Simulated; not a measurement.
```xyz
6
Lattice="0.0000 -6.2873 0.0000 -3.6300 0.0000 0.0000 0.0000 0.0000 -5.8500" Properties=species:S:1:pos:R:3 pbc="T T T"
Zr   -1.8150   -3.4436    0.0000
Zr    0.0000   -0.3000    0.0000
S     0.0000   -4.1916   -4.3922
S    -1.8150   -1.0479   -4.3922
S    -1.8150   -5.2394   -1.4578
S     0.0000   -2.0958   -1.4578
```

Space group Cm; changed on purpose from its base cell (atom 1 (Zr) moved by (-0.300, +0.000) A along y and z); not relaxed (largest force 1.9 eV/Å).

The calculation used an electronic-structure code, DFT PBEsol+D3(BJ), scalar-relativistic, plane waves, PAW.

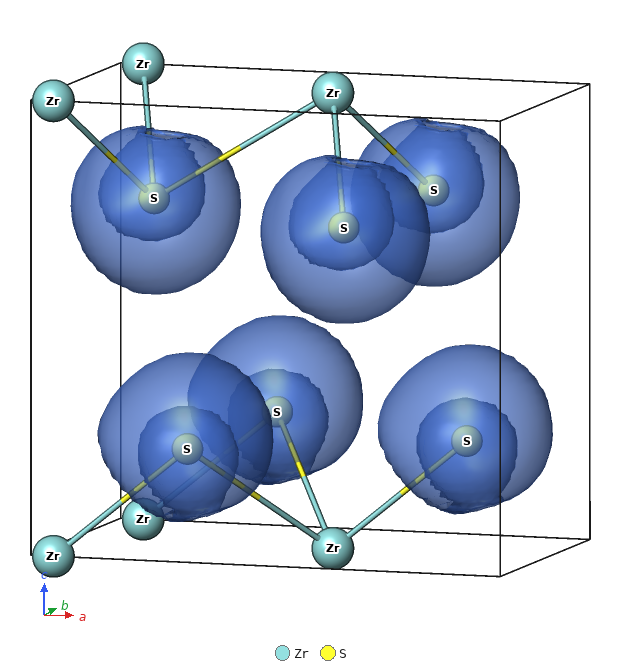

ZrS$_{2}$. Isosurface of the electron localisation function at 0.8 (blue), seen slightly off an axis. Only the valence region is drawn (cores and ρ < 0.01 e/Å³ removed). Sticks mark near contacts.

Question: Where are the electrons localised?

Answer: At this value the surface marks out four regions wrapped around S (the valence shell of each), counted in one cell of 6 atoms. Any copies at cell faces, edges or corners count once.

Values along some short contacts:
Zr–S (2.31 Å): the ELF peaks at about 0.85 in the valence shell of S, 0.8 Å from its nucleus, and is about 0.45 at the midpoint. Zr–S (2.45 Å): the ELF peaks at about 0.85 in the valence shell of S, 0.8 Å from its nucleus, and is about 0.40 at the midpoint.

Question: Does the calculation give a band gap?

Answer: It is gapped, with a Kohn–Sham gap of 1.2 eV at the computed k-points (the band edges may lie off the mesh, which would make the gap smaller).

Run time: the PBEsol+D3(BJ) single point behind this (3 atoms in its input) took 30 s (wall time) on one thread of Arm Neoverse V2, with a peak memory of 0.53 GiB. The command was `dft run input.yaml --threads 1 --pin off --max-ram 2560MiB --backend cpu --events-out ev --progress --plain --runs-dir out`. The host was shared with other jobs. The program was a development build.
